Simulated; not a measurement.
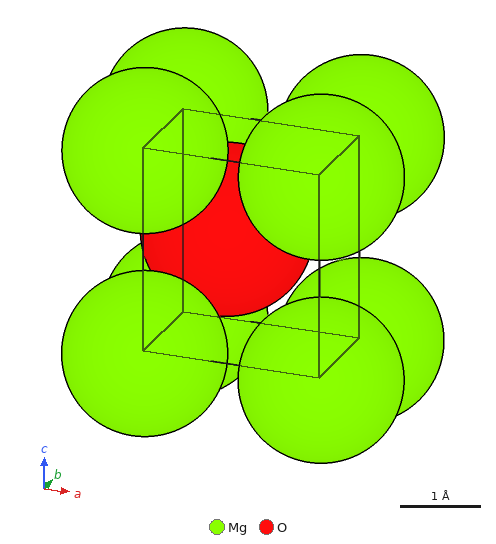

Structure drawing (space-filling), viewed slightly off an axis. The lines enclose the simulation cell; boundary atoms appear with their images.

The run was set up as follows:
```yaml
crystal:
  lattice:
    - [2.8901017825, 0.0144550628, -0.0140731201]
    - [-1.4325324396, 2.5101262279, 0.0140591061]
    - [-0.0128356672, 0.0073959168, 2.6033895104]
  atoms:
    - { symbol: Mg, position: [0.0106784305, -0.0106784305, -0.0094931276] }
    - { symbol: O, position: [0.3226548995, 0.6773451005, 0.5094931276] }
basis:
  ecutwfc: 420
kpoints:
  mp_grid: { grid: [12, 12, 10] }
hamiltonian:
  xc: pbe
scf:
  occupations: { method: gaussian, width: 0.02 }
output:
  forces: true
  stress: true
  eigenvalues: true
```
Run as:
```sh
dft run input.yaml --threads 1 --pin off --max-ram 1331MiB --backend cpu --events-out ev --progress --plain --runs-dir out
```

Run with an electronic-structure code, DFT PBE, scalar-relativistic, plane waves, PAW and these settings: plane waves up to 420 eV, k-point mesh 12×12×10, Gaussian smearing of 0.02 eV, no spin polarisation.

Does it come out as a metal, or with a gap?

Answer. An insulator at this level, with a gap of 3.36 eV on the k-mesh (the true edges may lie between mesh points, so the gap can be somewhat smaller).

How far is the cell from zero pressure?

Answer. The computed pressure is 10.5 GPa (compressed: it would expand). The stress isn't hydrostatic: its largest component is 18.3 GPa in size.

Provenance: a structure listed in the Materials Project. The cell was then strained or its atoms displaced on purpose. It went into a calculation with the program.

At this level of theory the cell isn't at rest (compressed, at 11 GPa), so its distances can differ from those at equilibrium, the more so the softer the solid.

The PBE single point behind this (2 atoms in its input) took 31 s of wall time on one thread (processor not recorded). The program was a development build.
